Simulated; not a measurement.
Run report: Ba₂NiTeO₆, band-structure calculation (part 1 of 2)

- system: Ba₂NiTeO₆ (R-3m, 20 atoms in the cell)
- method: DFT PBE+U, scalar-relativistic, plane waves, PAW, Ueff = 6.2 eV on Ni d, spin-polarised

The structure derives from an entry of the Crystallography Open Database.

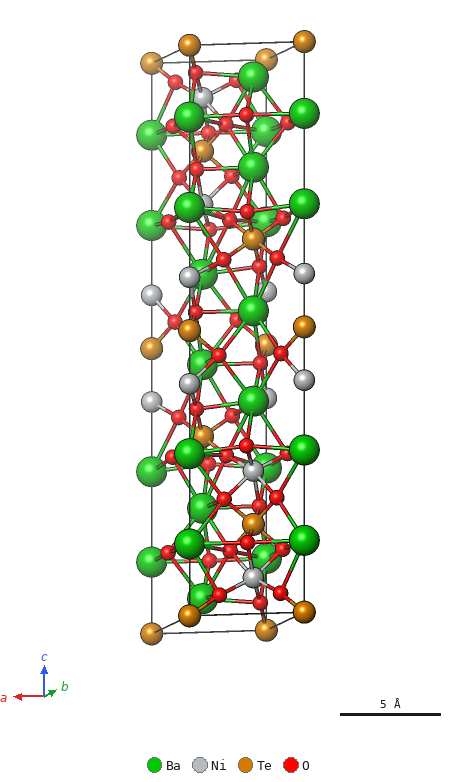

**Figure 1.** The input geometry (ball-and-stick view of the cell 3 times as large as that of the calculation, set on its symmetry axes, seen at an oblique angle).

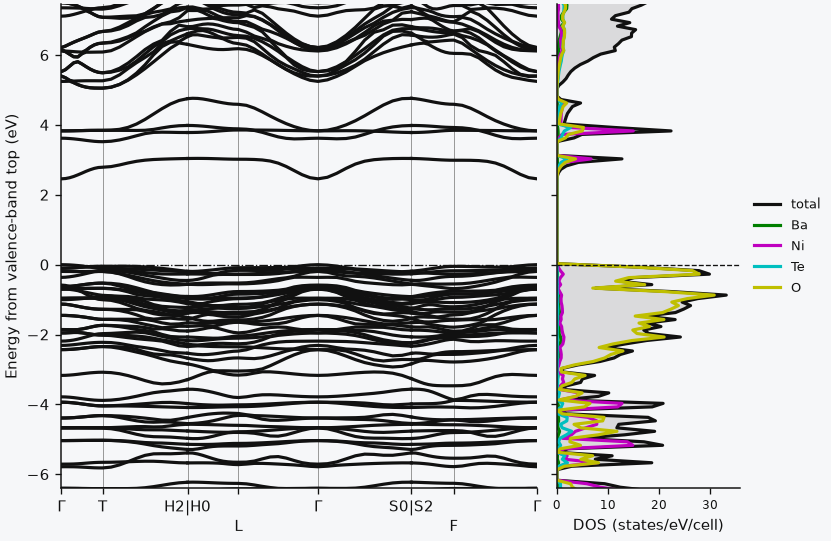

**Figure 2.** Band structure along Γ–T–H2|H0–L–Γ–S0|S2–F–Γ and density of states (projected on Löwdin-orthogonalised atomic shells), with energies from the valence-band top. There is a gap of 2.46 eV on this path, direct, at Γ.

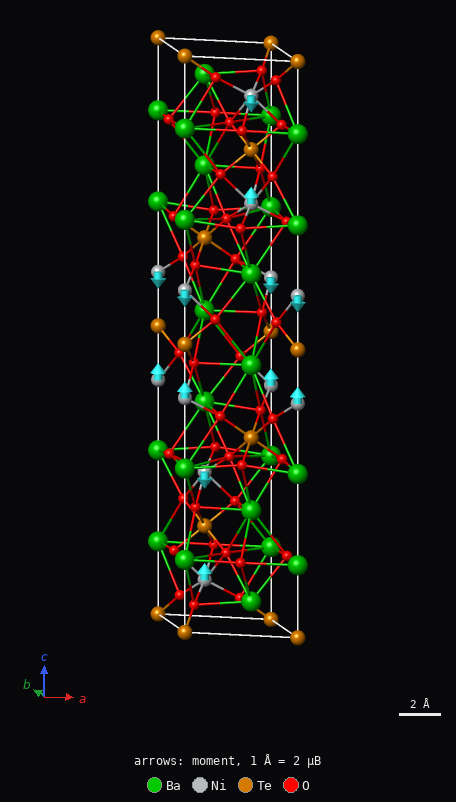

**Figure 3.** Magnetic moments of the sites as teal arrows (ball-and-stick view of the cell 3 times as large as that of the calculation, set on its symmetry axes, seen slightly off an axis); small moments hardly show. The run is collinear, so the axis drawn is arbitrary. Site moments: Ni5 (1.70 μB); Ni6 (−1.70 μB). They are counted near the atoms and needn't add up to the moment of the cell. Atoms are counted from 1 in the order of the input.

The input that produced these results follows, with the program's output.

## Input
```yaml
crystal:
  lattice:
    - [2.9375709497, 1.6960073786, 9.6917434236]
    - [-2.9375709497, 1.6960073786, 9.6917434236]
    - [0.0, -3.3920147572, 9.6917434236]
  atoms:
    - { symbol: Ba, position: [0.2842294286, 0.2842294286, 0.2842294286] }
    - { symbol: Ba, position: [0.7157704481, 0.7157704481, 0.7157704481] }
    - { symbol: Ba, position: [0.1258737704, 0.1258737704, 0.1258737704] }
    - { symbol: Ba, position: [0.8741263867, 0.8741263867, 0.8741263867] }
    - { symbol: Ni, position: [0.4065526168, 0.4065526168, 0.4065526168], spin: 1.87 }
    - { symbol: Ni, position: [0.593447379, 0.593447379, 0.593447379], spin: -1.87 }
    - { symbol: Te, position: [0.4999999897, 0.4999999897, 0.4999999897] }
    - { symbol: Te, position: [-1.8e-09, -1.8e-09, -1.8e-09] }
    - { symbol: O, position: [0.612194571, 0.1531342141, 0.612194571] }
    - { symbol: O, position: [0.612194571, 0.612194571, 0.1531342141] }
    - { symbol: O, position: [0.1531342141, 0.612194571, 0.612194571] }
    - { symbol: O, position: [0.3878054313, 0.846865712, 0.3878054313] }
    - { symbol: O, position: [0.846865712, 0.3878054313, 0.3878054313] }
    - { symbol: O, position: [0.3878054313, 0.3878054313, 0.846865712] }
    - { symbol: O, position: [0.80507116, 0.2723158275, 0.80507116] }
    - { symbol: O, position: [0.80507116, 0.80507116, 0.2723158275] }
    - { symbol: O, position: [0.2723158275, 0.80507116, 0.80507116] }
    - { symbol: O, position: [0.19492883, 0.7276842444, 0.19492883] }
    - { symbol: O, position: [0.7276842444, 0.19492883, 0.19492883] }
    - { symbol: O, position: [0.19492883, 0.19492883, 0.7276842444] }
basis:
  ecutwfc: 420
  ecutrho_ratio: 4
kpoints:
  mp_grid: { grid: [4, 4, 4] }
  band_path:
    path:
      - [[0.0, 0.0, 0.0], [0.5, 0.5, 0.5], [0.81291782, 0.18708218, 0.5]]
      - [[0.5, -0.18708218, 0.18708218], [0.5, 0.0, 0.0], [0.0, 0.0, 0.0], [0.34354109, -0.34354109, 0.0]]
      - [[0.65645891, 0.0, 0.34354109], [0.5, 0.0, 0.5], [0.0, 0.0, 0.0]]
    npoints: 10
hamiltonian:
  xc: pbe
  hubbard: { sites: [{ species: Ni, l: d, u_eff: 6.2 }] }
scf:
  occupations: { method: gaussian, width: 0.05 }
  lower_state_search: "off"
  n_extra_bands: 57
output:
  forces: true
  stress: true
  eigenvalues: true
  populations: true
  hubbard: { sites: [{ species: Ni, l: d }] }
  dos: { projected: true, de: 0.02, nscf_kmesh: { grid: [6, 6, 6] } }
  bader: false
magnetization:
  spin_polarized: true
checkpoint:
  read: start.run
  write: ck
  compress: false
  write_wavefunctions: false
  write_every: 100000
```

Command:
```bash
dft run input.yaml --threads 8 --pin off --max-ram 22528MiB --backend cpu --events-out ev --progress --plain --runs-dir out
```

## The program's output
```
basis.fft_grid_basis auto: the FFT boxes are laid along the combinations [[1, 0, -1], [0, 1, -1], [0, 0, 1]] of the cell's own vectors, 5.875, 5.875 and 10.268 Å long. The dense box has 40×40×72 points. Along the cell's own vectors, as sized, it would have 72×72×72, 3.24 times as many. Of the 6 symmetry operations that the crystal satisfies within crystal.symmetry.tolerance (time reversal apart; of a slab, those that keep its plane) the dense box along the cell's own vectors carries 6, and the one as laid loses 4 of those. basis.fft_grid_basis: typed keeps the cell's own vectors: state it where this run's energies or levels are differenced outside the engine with another run's, or held beside a run that keeps those vectors.
Ba: projections on atomic orbitals take those of the free atom [Kr 4d10] 5s2 5p6 6s2, of charge +0.00 (hamiltonian.pseudopotentials.projection_atoms); the dataset's partial waves leave at most 9.7e-6 of an orbital's norm unspanned inside its sphere
Ni: projections on atomic orbitals take those of the free atom [Ne] 3s2 3p6 3d8 4s2, of charge +0.00 (hamiltonian.pseudopotentials.projection_atoms); the dataset's partial waves leave at most 1.6e-6 of an orbital's norm unspanned inside its sphere
Te: projections on atomic orbitals take those of the free atom [Kr] 4d10 5s2 5p4, of charge +0.00 (hamiltonian.pseudopotentials.projection_atoms); the dataset's partial waves leave at most 7.8e-6 of an orbital's norm unspanned inside its sphere
O: projections on atomic orbitals take those of the free atom [He] 2s2 2p4, of charge +0.00 (hamiltonian.pseudopotentials.projection_atoms); the dataset's partial waves leave at most 1.9e-8 of an orbital's norm unspanned inside its sphere
scf.n_extra_bands = 57 over 90 filled bands (N_el = 180.0): the run solves 147 bands
Engine: dft, x86_64-unknown-linux-gnu
Pseudopotentials: kind: paw
Pseudopotential: Ba, paw, valence charge 10, recommended cutoff 420 eV (normal), Ba.paw
Pseudopotential: Ni, paw, valence charge 18, recommended cutoff 420 eV (normal), Ni.paw
Pseudopotential: Te, paw, valence charge 16, recommended cutoff 420 eV (normal), Te.paw
Pseudopotential: O, paw, valence charge 6, recommended cutoff 420 eV (normal), O.paw
Functional definition: PBE
  parameter kappa = 0.804
  parameter beta = 0.06672455060314922
  exchange = pbe_x(kappa = kappa, mu = beta*pi^2/3)
  correlation = pbe_c(beta = beta)
Crystal: 20 atoms, lattice volume = 289.714 Å³
Basis set: ecut = 420 eV, 5607 PW (Γ), FFT grids on a1−a3, a2−a3, a3, exchange–correlation on 80×80×144 points (8 copies of the dense FFT grid, shifted against one another)
Bands: 147, of which v1, the nominal top of the filled ones, is band 90 counted from 1 (89 counted from 0)
Symmetry: 6 space group operations
Space group: R3m (ITA 160), of the structure as read, at distance tolerance 6.6e-5 Å
Magnetic group: BNS 166.99 (UNI 1329), of the structure as read, at distance tolerance 6.6e-5 Å
k-points: 13 of 64 (time reversal used)
Non-local potential: Ba, projectors of the file, l = 0: 3, l = 1: 2, l = 2: 2, l = 3: 2
Non-local potential: Ni, projectors of the file, l = 0: 3, l = 1: 2, l = 2: 3, l = 3: 1
Non-local potential: Te, projectors of the file, l = 0: 2, l = 1: 2, l = 2: 2, l = 3: 2
Non-local potential: O, projectors of the file, l = 0: 2, l = 1: 2, l = 2: 1
PAW form: soft (Blöchl's): semilocal exchange-correlation on the pseudo side does not see the compensation charge
PAW one-centre angular grid: Ba, 194 points (default); XC on 64 Gauss nodes
PAW one-centre angular grid: Ni, 590 points (default); XC on 64 Gauss nodes
PAW one-centre angular grid: Te, 590 points (default); XC on 64 Gauss nodes
PAW one-centre angular grid: O, 110 points (default); XC on 64 Gauss nodes
Initial density: read from a saved state, or passed on in memory by an earlier SCF of this step, an earlier step, the calling program or the single point that the run made first
Stability of the state it starts from, as read at its close in the collinear treatment: not read negative (Ritz values of 1 − χ₀K, real part plus size of imaginary part, from 0.30 to 0.99, by its mixing steps under the symmetry group of the SCF that read it); its run was given moments
Starting moments: Σ|m| = 3.74 μB on 2 of 20 sites; this step starts from the density that it was given
Initial wavefunctions: pseudopotential atomic-orbital guess
Functional: x = pbe(κ = 0.804, μ = 0.2195149727645171), c = pbe(β = 0.06672455060314922)
iter 1 solved again at ethr=7.58e-8 eV; its pass at ethr=3.10e-3 eV (dr2=1.37e-4 eV) is discarded
SCF iter   1: F=—  HF=-56250.858323 eV  |F-HF|=—  |Δ(HF+E_count)|=         —  Δρ=5.51e-8 (↑5.48e-8 ↓5.51e-8)  dr2=1.49e-11  dr2_m=2.12e-12  M=0.000 μB ∫|m|=4.033 μB  β_m=0.30  ethr=7.58e-8  ⟨swp⟩=10.5  Hψ=42236  notcnv=0  defer=59
eigensolver tolerance schedule: the retry pair's looser diagonalisation over-reported the residual by 9165173.84 of it (diagonalisation noise at an unbounded share of the residual, at the tolerance the schedule requests for it); recorded, not acted on — ethr = c·dr2/N_el stays at c = 1.0e-1
preconditioner: auto → Resta (q_TF=auto, 2.520 Å⁻¹)  ε∞=3.6  [insulator: Δε(μ)=2.458 eV  Ē_g=16.382 eV  σ=0.050 eV  W_gap=1.00  n_scr=90 (ndim 8)  ℏωp=26.2 eV  f_vac=0.005  D(μ)=0.00/eV (n_scr^D=0)  ε∞_Penn≈3.6]
spin=Collinear: Resta preconditioning applied to the charge; magnetization (m = ρ↑ − ρ↓) channel mixes plain (no charge-response kernel on spin).
SCF iter   2: F=—  HF=-56250.858543 eV  |F-HF|=—  |Δ(HF+E_count)|=   2.20e-4  Δρ=4.75e-8 (↑4.75e-8 ↓4.49e-8)  dr2=6.62e-12  dr2_m=2.57e-12  M=0.000 μB ∫|m|=4.033 μB  β_m=0.33  ethr=1.00e-12  ⟨swp⟩=15.5  Hψ=21508  notcnv=0
SCF iter   3: F=-56250.858543 eV  HF=-56250.858543 eV  |F-HF|=2.91e-11  |Δ(HF+E_count)|=  1.46e-11  Δρ=2.99e-8 (↑2.99e-8 ↓2.92e-8)  dr2=2.20e-12  dr2_m=1.31e-12  M=0.000 μB ∫|m|=4.033 μB  ethr=1.00e-12  ⟨swp⟩=1.1  Hψ=8240  notcnv=0
SCF 1 converged in 3 iterations: F = -56250.858543 eV  dr2 = 2.20e-12
  greatest PAW one-centre occupation: 1.002 electrons in one spin orbital (limit 2), on the Ni atom at site 4 (counted from 0), in its partial waves of l = 1
NSCF: frozen V_eff on 73 k-points
NSCF: frozen V_eff on 32 k-points
SCF converged after 3 iterations
Magnetization: 0.0000 μB (90.0000 up, 90.0000 down)
Absolute magnetization: 4.0327 μB (∫|ρ↑−ρ↓|, with the PAW one-centre terms)
Spin contamination: 2.0026 ħ² per cell (⟨S²⟩ above its minimum at these occupations)
Per-site moments (μB) at R_I (Å): [(0.0006231404158465372, 1.191604702991877), (-0.0006231371090291289, 1.191605563457262), (-0.00354467057353309, 1.2131012947496251), (0.0035446596366177255, 1.2131012990884769), (1.696859547155917, 0.8499033118445992), (-1.696859521403445, 0.8499033351967467), (-5.768383633841659e-10, 0.8076661233812752), (1.7535117108177243e-8, 0.8051313173646929), (0.03684751033456175, 0.8076662263510377), (0.036847510334562114, 0.8076662263510378), (0.036847510334561705, 0.8076662263510377), (-0.03684754234902338, 0.8076661233812752), (-0.03684754234902354, 0.8076661233812752), (-0.03684754234902305, 0.8076661233812752), (-0.015349368181150473, 0.8051313173646929), (-0.015349368181150189, 0.8051313173646929), (-0.015349368181150324, 0.8051313173646929), (0.015349343621650439, 0.8051313706131573), (0.015349343621650491, 0.8051313706131573), (0.015349343621650455, 0.8051313706131573)]
Free energy (F): -56250.858543 eV
Harris-Foulkes:  -56250.858543 eV  (|F-HF|=2.91e-11)
Internal energy: -56250.858543 eV  (E = F + TS)
E sigma→0 (E₀):  -56250.858543 eV
Fermi energy:    10.516974 eV
--- Per-component energies (eV) ---
  E_band       = -1355.847435
  E_kinetic    = 3698.429087
  E_local      = -18843.962102  (includes V_loc(G=0)·N_el)
  E_nonlocal   = 1468.003165
  E_hartree    = 8434.509984
  E_xc         = -1978.196418
  E_vxc        = -2103.259343  (∫ρ·V_xc dr)
  E_hubbard    = 1.609420  (on-site DFT+U / exact-exchange correction)
  E_vhub       = -47.831039  (the Hubbard potential's part of the band-sum identity)
  E_paw        = -35395.715114  (= ΣΔE_a)
  E_vpaw       = -2396.276698  (= ΣTr[D̂ρ^β])
  E_aug_tail   = 0.029637  (compensation charges beyond the density's cutoff)
  E_ewald      = -13635.566202
  E_smearing   = -0.000000  (= −TS)
  E_closure    = -0.000000  (closes the sum)
  Σ components = -56250.858543   (vs F -56250.858543, Δ=0.00e0)
```

Cost: the run behind this (20 atoms in its input, 3 SCF iterations) took 3.1 min (wall time) on 8 threads of Intel Xeon at 2.5 GHz (Skylake/Cascade Lake), with a peak memory of 5.5 GiB. The host was shared, so the time is rough. The program was a development build.
